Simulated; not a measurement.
The coordinates of a crystal:

```yaml
crystal:
  lattice:
    - [9.86020, 0.00000, 0.00000]
    - [-4.93010, 8.53918, 0.00000]
    - [0.00000, 0.00000, 20.60161]
  atoms:
    - { symbol: C, position: [0.41667, 0.33333, 0.37124] }
    - { symbol: C, position: [0.41669, 0.58334, 0.37102] }
    - { symbol: C, position: [0.41658, 0.83325, 0.37081] }
    - { symbol: C, position: [0.41665, 0.08328, 0.37109] }
    - { symbol: C, position: [0.66668, 0.33331, 0.37114] }
    - { symbol: C, position: [0.66669, 0.58334, 0.37095] }
    - { symbol: C, position: [0.66664, 0.83324, 0.37040] }
    - { symbol: C, position: [0.66662, 0.08336, 0.37064] }
    - { symbol: C, position: [0.91669, 0.33336, 0.37097] }
    - { symbol: C, position: [0.91666, 0.58331, 0.37117] }
    - { symbol: C, position: [0.91672, 0.83325, 0.37065] }
    - { symbol: C, position: [0.91676, 0.08335, 0.37056] }
    - { symbol: C, position: [0.16665, 0.33330, 0.37113] }
    - { symbol: C, position: [0.16668, 0.58331, 0.37123] }
    - { symbol: C, position: [0.16666, 0.83329, 0.37115] }
    - { symbol: C, position: [0.16664, 0.08327, 0.37103] }
    - { symbol: C, position: [0.33331, 0.16661, 0.37120] }
    - { symbol: C, position: [0.33333, 0.41668, 0.37121] }
    - { symbol: C, position: [0.33335, 0.66669, 0.37103] }
    - { symbol: C, position: [0.33333, 0.91661, 0.37105] }
    - { symbol: C, position: [0.58333, 0.16665, 0.37096] }
    - { symbol: C, position: [0.58336, 0.41667, 0.37119] }
    - { symbol: C, position: [0.58333, 0.66662, 0.37075] }
    - { symbol: C, position: [0.58327, 0.91663, 0.37053] }
    - { symbol: C, position: [0.83337, 0.16674, 0.37068] }
    - { symbol: C, position: [0.83335, 0.41663, 0.37114] }
    - { symbol: C, position: [0.83337, 0.66669, 0.37091] }
    - { symbol: C, position: [0.83338, 0.91663, 0.37040] }
    - { symbol: C, position: [0.08334, 0.16665, 0.37090] }
    - { symbol: C, position: [0.08330, 0.41663, 0.37115] }
    - { symbol: C, position: [0.08334, 0.66665, 0.37122] }
    - { symbol: C, position: [0.08330, 0.91661, 0.37096] }
    - { symbol: Ru, position: [0.74208, 0.97190, 0.54709] }
    - { symbol: O, position: [0.82675, 0.15940, 0.51930] }
    - { symbol: O, position: [0.74236, 0.97208, 0.62960] }
    - { symbol: O, position: [0.84477, 0.88723, 0.51921] }
    - { symbol: O, position: [0.55457, 0.86943, 0.51934] }
```

Characterise the structure given above.

Answer. Its composition is RuC$_{32}$O$_{4}$. The cell holds 37 atoms (1 Ru, 32 C, 4 O), Z = 1. The polyhedra are RuO4 tetrahedra; they share no atoms with one another. The C atoms are each bonded to three C in a trigonal planar arrangement at 1.42 Å. The coordination shell of Ru holds four O in a tetrahedral arrangement at 1.70 Å. About every O there is one Ru at 1.70 Å.

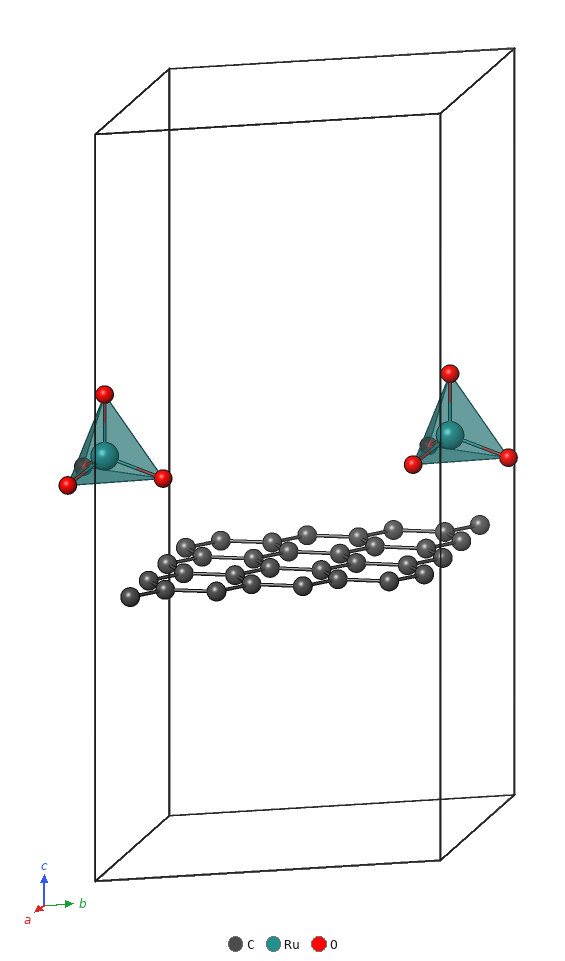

The crystal in a polyhedral representation, seen slightly off an axis. The edges of the simulation cell are marked. A few atoms beyond the faces are included.

The structure was taken from a structure as deposited in the Crystallography Open Database, from which, or from its relaxed cell, a slab was cut and an adsorbate added. The atoms were relaxed in a fixed cell with DFT PBE+D3(BJ), scalar-relativistic, plane waves, PAW, but for one held in place.

Cost: the PBE+D3(BJ) relaxation behind this (37 atoms in its input) took 4.3 min of wall time on 4 threads of Intel Xeon 6975P-C (Granite Rapids), with a peak memory of 4.3 GiB. The command was `dft run input.yaml --threads 4 --pin off --max-ram 10240MiB --backend cpu --events-out ev --progress --plain --runs-dir out`. The host was shared, and the program was a development build.
